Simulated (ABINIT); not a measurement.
**Pt: geometry relaxation (part 2 of 2)**

The same run, continued: Pt (Im-3m, 1 atom in the cell); Kohn-Sham DFT of a periodic cell, PBEsol, unnamed-code PAW PBE default generated set, frozen core, no spin polarisation (ABINIT 10.8.3); cutoff 419.06 eV, 9×9×9 k-mesh, fermi-dirac of 0.05 eV. The structure derives from a Materials Project entry.

Geometry of the input (Å; fractional positions):
```
-1.5842  1.5842  1.5842
1.5842  -1.5842  1.5842
1.5842  1.5842  -1.5842
Pt 0.0000  0.0000  0.0000
```

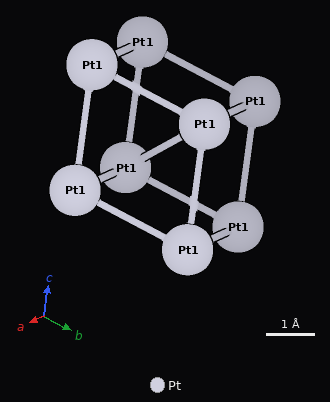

The geometry at step 2 of the log (ball-and-stick view of the cell of the calculation, seen slightly off an axis; atoms are numbered from 1 in the order of the input).

The program's output, continued
```
---SELF-CONSISTENT-FIELD CONVERGENCE--------------------------------------------

--- !BeginCycle
iteration_state: {dtset: 1, itime: 3, icycle: 1, }
solver: {iscf: 17, nstep: 80, nline: 4, wfoptalg: 10, }
tolerances: {tolvrs: 1.00E-10, }
...

     iter   Etot(hartree)      deltaE(h)  residm     nres2
 ETOT  1  -121.36056351545    -1.214E+02 8.106E-04 6.447E-01
 ETOT  2  -121.35924162429     1.322E-03 2.376E-06 9.087E-02
 ETOT  3  -121.35902954961     2.121E-04 1.424E-05 1.090E-03
 ETOT  4  -121.35903148680    -1.937E-06 8.159E-08 2.802E-05
 ETOT  5  -121.35903155193    -6.512E-08 3.198E-09 2.155E-06
 ETOT  6  -121.35903155499    -3.066E-09 2.396E-09 1.548E-08
 ETOT  7  -121.35903155508    -8.772E-11 1.715E-11 3.873E-10
 ETOT  8  -121.35903155508     1.663E-12 1.608E-10 4.596E-11

 At SCF step    8       nres2   =  4.60E-11 < tolvrs=  1.00E-10 =>converged.

 Cartesian components of stress tensor (hartree/bohr^3)
  sigma(1 1)= -9.82501852E-06  sigma(3 2)=  0.00000000E+00
  sigma(2 2)= -9.82501852E-06  sigma(3 1)=  0.00000000E+00
  sigma(3 3)= -9.82501852E-06  sigma(2 1)=  0.00000000E+00

--- !ResultsGS
iteration_state: {dtset: 1, itime: 3, icycle: 1, }
comment   : Summary of ground state results
lattice_vectors:
- [ -2.9465300,   2.9465300,   2.9465300, ]
- [  2.9465300,  -2.9465300,   2.9465300, ]
- [  2.9465300,   2.9465300,  -2.9465300, ]
lattice_lengths: [   5.10354,    5.10354,    5.10354, ]
lattice_angles: [109.471, 109.471, 109.471, ] # degrees, (23, 13, 12)
lattice_volume:   1.0232755E+02
convergence: {deltae:  1.663E-12, res2:  4.596E-11, residm:  1.608E-10, diffor: null, }
etotal    :  -1.21359032E+02
entropy   :   0.00000000E+00
fermie    :   4.26878113E-01
cartesian_stress_tensor: # hartree/bohr^3
- [ -9.82501852E-06,   0.00000000E+00,   0.00000000E+00, ]
- [  0.00000000E+00,  -9.82501852E-06,   0.00000000E+00, ]
- [  0.00000000E+00,   0.00000000E+00,  -9.82501852E-06, ]
pressure_GPa:   2.8906E-01
xred      :
- [  0.0000E+00,   0.0000E+00,   0.0000E+00, Pt]
cartesian_forces: # hartree/bohr
- [ -0.00000000E+00,  -0.00000000E+00,  -0.00000000E+00, ]
force_length_stats: {min:   0.00000000E+00, max:   0.00000000E+00, mean:   0.00000000E+00, }
...

 Integrated electronic density in atomic spheres:
 ------------------------------------------------
 Atom  Sphere_radius  Integrated_density
    1        2.63806         17.05856953

---OUTPUT-----------------------------------------------------------------------

 Cartesian coordinates (xcart) [bohr]
  0.00000000000000E+00  0.00000000000000E+00  0.00000000000000E+00
 Reduced coordinates (xred)
  0.00000000000000E+00  0.00000000000000E+00  0.00000000000000E+00
 Cartesian forces (fcart) [Ha/bohr]; max,rms= 0.00000E+00 0.00000E+00 (free atoms)
 -0.00000000000000E+00 -0.00000000000000E+00 -0.00000000000000E+00
 Gradient of E wrt nuclear positions in reduced coordinates (gred)
 -0.00000000000000E+00 -0.00000000000000E+00 -0.00000000000000E+00
 Scale of Primitive Cell (acell) [bohr]
  5.10353960715314E+00  5.10353960715314E+00  5.10353960715314E+00
 Real space primitive translations (rprimd) [bohr]
 -2.94652996600978E+00  2.94652996600978E+00  2.94652996600978E+00
  2.94652996600978E+00 -2.94652996600978E+00  2.94652996600978E+00
  2.94652996600978E+00  2.94652996600978E+00 -2.94652996600978E+00
 Unitary Cell Volume (ucvol) [Bohr^3]=  1.02327550439480E+02
 Angles (23,13,12)= [degrees]
  1.09471220634491E+02  1.09471220634491E+02  1.09471220634491E+02
 Lengths [Bohr]
  5.10353960715314E+00  5.10353960715314E+00  5.10353960715314E+00
 Stress tensor in cartesian coordinates (strten) [Ha/bohr^3]
 -9.82501852309081E-06  0.00000000000000E+00  0.00000000000000E+00
  0.00000000000000E+00 -9.82501852307693E-06  0.00000000000000E+00
  0.00000000000000E+00  0.00000000000000E+00 -9.82501852311857E-06
 Total energy (etotal) [Ha]= -1.21359031555077E+02

 Difference of energy with previous step (new-old):
           Absolute (Ha)=-6.03900E-05
           Relative     =-4.97615E-07

--- Iteration: ( 4/50) Internal Cycle: (1/1)
--------------------------------------------------------------------------------

---SELF-CONSISTENT-FIELD CONVERGENCE--------------------------------------------

--- !BeginCycle
iteration_state: {dtset: 1, itime: 4, icycle: 1, }
solver: {iscf: 17, nstep: 80, nline: 4, wfoptalg: 10, }
tolerances: {tolvrs: 1.00E-10, }
...

     iter   Etot(hartree)      deltaE(h)  residm     nres2
 ETOT  1  -121.35904310168    -1.214E+02 1.624E-07 4.466E-03
 ETOT  2  -121.35903327618     9.825E-06 9.674E-09 5.590E-04
 ETOT  3  -121.35903205867     1.218E-06 8.677E-08 8.206E-06
 ETOT  4  -121.35903207011    -1.144E-08 3.315E-10 2.775E-07
 ETOT  5  -121.35903207064    -5.301E-10 1.823E-11 1.750E-08
 ETOT  6  -121.35903207066    -1.870E-11 2.384E-12 1.886E-10
 ETOT  7  -121.35903207066    -1.421E-12 1.148E-12 1.537E-12

 At SCF step    7       nres2   =  1.54E-12 < tolvrs=  1.00E-10 =>converged.

 Cartesian components of stress tensor (hartree/bohr^3)
  sigma(1 1)=  2.20700195E-07  sigma(3 2)=  0.00000000E+00
  sigma(2 2)=  2.20700195E-07  sigma(3 1)=  0.00000000E+00
  sigma(3 3)=  2.20700195E-07  sigma(2 1)=  0.00000000E+00

--- !ResultsGS
iteration_state: {dtset: 1, itime: 4, icycle: 1, }
comment   : Summary of ground state results
lattice_vectors:
- [ -2.9475643,   2.9475643,   2.9475643, ]
- [  2.9475643,  -2.9475643,   2.9475643, ]
- [  2.9475643,   2.9475643,  -2.9475643, ]
lattice_lengths: [   5.10533,    5.10533,    5.10533, ]
lattice_angles: [109.471, 109.471, 109.471, ] # degrees, (23, 13, 12)
lattice_volume:   1.0243535E+02
convergence: {deltae: -1.421E-12, res2:  1.537E-12, residm:  1.148E-12, diffor: null, }
etotal    :  -1.21359032E+02
entropy   :   0.00000000E+00
fermie    :   4.26140278E-01
cartesian_stress_tensor: # hartree/bohr^3
- [  2.20700195E-07,   0.00000000E+00,   0.00000000E+00, ]
- [  0.00000000E+00,   2.20700195E-07,   0.00000000E+00, ]
- [  0.00000000E+00,   0.00000000E+00,   2.20700195E-07, ]
pressure_GPa:  -6.4932E-03
xred      :
- [  0.0000E+00,   0.0000E+00,   0.0000E+00, Pt]
cartesian_forces: # hartree/bohr
- [ -0.00000000E+00,  -0.00000000E+00,  -0.00000000E+00, ]
force_length_stats: {min:   0.00000000E+00, max:   0.00000000E+00, mean:   0.00000000E+00, }
...

 Integrated electronic density in atomic spheres:
 ------------------------------------------------
 Atom  Sphere_radius  Integrated_density
    1        2.63806         17.05938551

---OUTPUT-----------------------------------------------------------------------

 Cartesian coordinates (xcart) [bohr]
  0.00000000000000E+00  0.00000000000000E+00  0.00000000000000E+00
 Reduced coordinates (xred)
  0.00000000000000E+00  0.00000000000000E+00  0.00000000000000E+00
 Cartesian forces (fcart) [Ha/bohr]; max,rms= 0.00000E+00 0.00000E+00 (free atoms)
 -0.00000000000000E+00 -0.00000000000000E+00 -0.00000000000000E+00
 Gradient of E wrt nuclear positions in reduced coordinates (gred)
 -0.00000000000000E+00 -0.00000000000000E+00 -0.00000000000000E+00
 Scale of Primitive Cell (acell) [bohr]
  5.10533113723618E+00  5.10533113723618E+00  5.10533113723618E+00
 Real space primitive translations (rprimd) [bohr]
 -2.94756430638549E+00  2.94756430638549E+00  2.94756430638549E+00
  2.94756430638549E+00 -2.94756430638549E+00  2.94756430638549E+00
  2.94756430638549E+00  2.94756430638549E+00 -2.94756430638549E+00
 Unitary Cell Volume (ucvol) [Bohr^3]=  1.02435350472196E+02
 Angles (23,13,12)= [degrees]
  1.09471220634491E+02  1.09471220634491E+02  1.09471220634491E+02
 Lengths [Bohr]
  5.10533113723618E+00  5.10533113723618E+00  5.10533113723618E+00
 Stress tensor in cartesian coordinates (strten) [Ha/bohr^3]
  2.20700195466272E-07  0.00000000000000E+00  0.00000000000000E+00
  0.00000000000000E+00  2.20700195466272E-07  0.00000000000000E+00
  0.00000000000000E+00  0.00000000000000E+00  2.20700195452395E-07
 Total energy (etotal) [Ha]= -1.21359032070659E+02

 Difference of energy with previous step (new-old):
           Absolute (Ha)=-5.15582E-07
           Relative     =-4.24840E-09

--- Iteration: ( 5/50) Internal Cycle: (1/1)
--------------------------------------------------------------------------------

---SELF-CONSISTENT-FIELD CONVERGENCE--------------------------------------------

--- !BeginCycle
iteration_state: {dtset: 1, itime: 5, icycle: 1, }
solver: {iscf: 17, nstep: 80, nline: 4, wfoptalg: 10, }
tolerances: {tolvrs: 1.00E-10, }
...

     iter   Etot(hartree)      deltaE(h)  residm     nres2
 ETOT  1  -121.35903207626    -1.214E+02 4.882E-08 2.163E-06
 ETOT  2  -121.35903207150     4.762E-09 4.772E-12 2.711E-07
 ETOT  3  -121.35903207091     5.905E-10 4.207E-11 3.981E-09
 ETOT  4  -121.35903207092    -5.301E-12 1.616E-13 1.340E-10
 ETOT  5  -121.35903207092    -1.705E-13 1.640E-13 8.461E-12

 At SCF step    5       nres2   =  8.46E-12 < tolvrs=  1.00E-10 =>converged.

 Cartesian components of stress tensor (hartree/bohr^3)
  sigma(1 1)=  6.46451961E-10  sigma(3 2)=  0.00000000E+00
  sigma(2 2)=  6.46451989E-10  sigma(3 1)=  0.00000000E+00
  sigma(3 3)=  6.46451948E-10  sigma(2 1)=  0.00000000E+00

--- !ResultsGS
iteration_state: {dtset: 1, itime: 5, icycle: 1, }
comment   : Summary of ground state results
lattice_vectors:
- [ -2.9475416,   2.9475416,   2.9475416, ]
- [  2.9475416,  -2.9475416,   2.9475416, ]
- [  2.9475416,   2.9475416,  -2.9475416, ]
lattice_lengths: [   5.10529,    5.10529,    5.10529, ]
lattice_angles: [109.471, 109.471, 109.471, ] # degrees, (23, 13, 12)
lattice_volume:   1.0243298E+02
convergence: {deltae: -1.705E-13, res2:  8.461E-12, residm:  1.640E-13, diffor: null, }
etotal    :  -1.21359032E+02
entropy   :   0.00000000E+00
fermie    :   4.26156489E-01
cartesian_stress_tensor: # hartree/bohr^3
- [  6.46451961E-10,   0.00000000E+00,   0.00000000E+00, ]
- [  0.00000000E+00,   6.46451989E-10,   0.00000000E+00, ]
- [  0.00000000E+00,   0.00000000E+00,   6.46451948E-10, ]
pressure_GPa:  -1.9019E-05
xred      :
- [  0.0000E+00,   0.0000E+00,   0.0000E+00, Pt]
cartesian_forces: # hartree/bohr
- [ -0.00000000E+00,  -0.00000000E+00,  -0.00000000E+00, ]
force_length_stats: {min:   0.00000000E+00, max:   0.00000000E+00, mean:   0.00000000E+00, }
...

 Integrated electronic density in atomic spheres:
 ------------------------------------------------
 Atom  Sphere_radius  Integrated_density
    1        2.63806         17.05936756

---OUTPUT-----------------------------------------------------------------------

 Cartesian coordinates (xcart) [bohr]
  0.00000000000000E+00  0.00000000000000E+00  0.00000000000000E+00
 Reduced coordinates (xred)
  0.00000000000000E+00  0.00000000000000E+00  0.00000000000000E+00
 Cartesian forces (fcart) [Ha/bohr]; max,rms= 0.00000E+00 0.00000E+00 (free atoms)
 -0.00000000000000E+00 -0.00000000000000E+00 -0.00000000000000E+00
 Gradient of E wrt nuclear positions in reduced coordinates (gred)
 -0.00000000000000E+00 -0.00000000000000E+00 -0.00000000000000E+00
 Scale of Primitive Cell (acell) [bohr]
  5.10529173752505E+00  5.10529173752505E+00  5.10529173752505E+00
 Real space primitive translations (rprimd) [bohr]
 -2.94754155895166E+00  2.94754155895166E+00  2.94754155895166E+00
  2.94754155895166E+00 -2.94754155895166E+00  2.94754155895166E+00
  2.94754155895166E+00  2.94754155895166E+00 -2.94754155895166E+00
 Unitary Cell Volume (ucvol) [Bohr^3]=  1.02432978897094E+02
 Angles (23,13,12)= [degrees]
  1.09471220634491E+02  1.09471220634491E+02  1.09471220634491E+02
 Lengths [Bohr]
  5.10529173752505E+00  5.10529173752505E+00  5.10529173752505E+00
 Stress tensor in cartesian coordinates (strten) [Ha/bohr^3]
  6.46451961405781E-10  0.00000000000000E+00  0.00000000000000E+00
  0.00000000000000E+00  6.46451989161356E-10  0.00000000000000E+00
  0.00000000000000E+00  0.00000000000000E+00  6.46451947527993E-10
 Total energy (etotal) [Ha]= -1.21359032070917E+02

 Difference of energy with previous step (new-old):
           Absolute (Ha)=-2.58453E-10
           Relative     =-2.12965E-12

 At Broyd/MD step   5, gradients are converged :
  max grad (force/stress) = 6.4645E-08 < tolmxf= 2.0000E-05 ha/bohr (free atoms)

================================================================================

 ----iterations are completed or convergence reached----

 Mean square residual over all n,k,spin=   18.200E-16; max=  16.403E-14
 reduced coordinates (array xred) for    1 atoms
       0.000000000000      0.000000000000      0.000000000000
 rms dE/dt=  0.0000E+00; max dE/dt=  0.0000E+00; dE/dt below (all hartree)
    1       0.000000000000      0.000000000000      0.000000000000

 cartesian coordinates (angstrom) at end:
    1      0.00000000000000     0.00000000000000     0.00000000000000

 cartesian forces (hartree/bohr) at end:
    1     -0.00000000000000    -0.00000000000000    -0.00000000000000
 frms,max,avg= 0.0000000E+00 0.0000000E+00   0.000E+00  0.000E+00  0.000E+00 h/b

 cartesian forces (eV/Angstrom) at end:
    1     -0.00000000000000    -0.00000000000000    -0.00000000000000
 frms,max,avg= 0.0000000E+00 0.0000000E+00   0.000E+00  0.000E+00  0.000E+00 e/A
 length scales=  5.105291737525  5.105291737525  5.105291737525 bohr
              =  2.701604040677  2.701604040677  2.701604040677 angstroms
 Fermi (or HOMO) energy (hartree) =   0.42616   Average Vxc (hartree)=  -0.51630
 Eigenvalues (hartree) for nkpt=  35  k points:
 kpt#   1, nband= 13, wtk=  0.00137, kpt=  0.0000  0.0000  0.0000 (reduced coord)
  -3.17970   -1.48762   -1.48762   -1.48762    0.06393    0.29407    0.29407    0.29407
   0.39206    0.39206    1.05591    1.05591    1.05591
      occupation numbers for kpt#   1
   2.00000    2.00000    2.00000    2.00000    2.00000    2.00000    2.00000    2.00000
   2.00000    2.00000    0.00000    0.00000    0.00000
 prteigrs : prtvol=0 or 1, do not print more k-points.

--- !EnergyTerms
iteration_state     : {dtset: 1, itime: 5, icycle: 1, }
comment             : Components of total free energy in Hartree
kinetic             :  2.34522671865035E+01
hartree             :  2.00255410987327E+01
xc                  : -9.56948117240731E+00
Ewald energy        : -1.00008058754943E+02
psp_core            :  7.32390997753739E+00
local_psp           : -6.12738638836989E+01
PAW spherical_terms : -1.30896228251339E+00
internal            : -1.21358647830789E+02
'-kT*entropy'       : -3.83401036802722E-04
total_energy        : -1.21359031231825E+02
total_energy_eV     : -3.30234747328727E+03
...

--- !EnergyTermsDC
iteration_state     : {dtset: 1, itime: 5, icycle: 1, }
comment             : '"Double-counting" decomposition of free energy'
band_energy         : -1.22578391815996E+01
Ewald energy        : -1.00008058754943E+02
psp_core            :  7.32390997753739E+00
xc_dc               : -1.84788168892119E+01
PAW spherical_terms :  2.06215617833629E+00
internal            : -1.21358648669881E+02
'-kT*entropy'       : -3.83401036802722E-04
total_energy_dc     : -1.21359032070917E+02
total_energy_dc_eV  : -3.30234749612013E+03
...

--- !EnergyTermsWithPAWCore
iteration_state     : {dtset: 1, itime: 5, icycle: 1, }
comment             : 'Components of total free energy, including PAW core contributions'
Total energy        : -1.64687641260946E+04
Total energy DC     : -1.64687641269337E+04
Total energy (eV)   : -4.48137901629117E+05
Total energy DC (eV): -4.48137901651950E+05
...

 Cartesian components of stress tensor (hartree/bohr^3)
  sigma(1 1)=  6.46451961E-10  sigma(3 2)=  0.00000000E+00
  sigma(2 2)=  6.46451989E-10  sigma(3 1)=  0.00000000E+00
  sigma(3 3)=  6.46451948E-10  sigma(2 1)=  0.00000000E+00

-Cartesian components of stress tensor (GPa)         [Pressure= -1.9019E-05 GPa]
- sigma(1 1)=  1.90192733E-05  sigma(3 2)=  0.00000000E+00
- sigma(2 2)=  1.90192742E-05  sigma(3 1)=  0.00000000E+00
- sigma(3 3)=  1.90192729E-05  sigma(2 1)=  0.00000000E+00

== END DATASET(S) ==============================================================
================================================================================

 -outvars: echo values of variables after computation  --------
            acell      5.1052917375E+00  5.1052917375E+00  5.1052917375E+00 Bohr
           etotal     -1.2135903207E+02
            fcart     -0.0000000000E+00 -0.0000000000E+00 -0.0000000000E+00
            rprim     -5.7735026919E-01  5.7735026919E-01  5.7735026919E-01
                       5.7735026919E-01 -5.7735026919E-01  5.7735026919E-01
                       5.7735026919E-01  5.7735026919E-01 -5.7735026919E-01
           strten      6.4645196141E-10  6.4645198916E-10  6.4645194753E-10
                       0.0000000000E+00  0.0000000000E+00  0.0000000000E+00
 Calculation completed.
```

Trajectory as extended XYZ (Å, eV, eV/Å), 5 frames, from step=0 to step=4
```
1
Lattice="-1.5842 1.5842 1.5842 1.5842 -1.5842 1.5842 1.5842 1.5842 -1.5842" Properties=species:S:1:pos:R:3:forces:R:3 step=0 energy=-3302.32014
Pt    0.0000    0.0000    0.0000    0.0000   0.0000   0.0000
1
Lattice="-1.5656 1.5656 1.5656 1.5656 -1.5656 1.5656 1.5656 1.5656 -1.5656" Properties=species:S:1:pos:R:3:forces:R:3 step=1 energy=-3302.34584
Pt    0.0000    0.0000    0.0000    0.0000   0.0000   0.0000
1
Lattice="-1.5592 1.5592 1.5592 1.5592 -1.5592 1.5592 1.5592 1.5592 -1.5592" Properties=species:S:1:pos:R:3:forces:R:3 step=2 energy=-3302.34748
Pt    0.0000    0.0000    0.0000    0.0000   0.0000   0.0000
1
Lattice="-1.5598 1.5598 1.5598 1.5598 -1.5598 1.5598 1.5598 1.5598 -1.5598" Properties=species:S:1:pos:R:3:forces:R:3 step=3 energy=-3302.34750
Pt    0.0000    0.0000    0.0000    0.0000   0.0000   0.0000
1
Lattice="-1.5598 1.5598 1.5598 1.5598 -1.5598 1.5598 1.5598 1.5598 -1.5598" Properties=species:S:1:pos:R:3:forces:R:3 step=4 energy=-3302.34750
Pt    0.0000    0.0000    0.0000    0.0000   0.0000   0.0000
```

The command was `abinit run.abi > log 2>&1`.
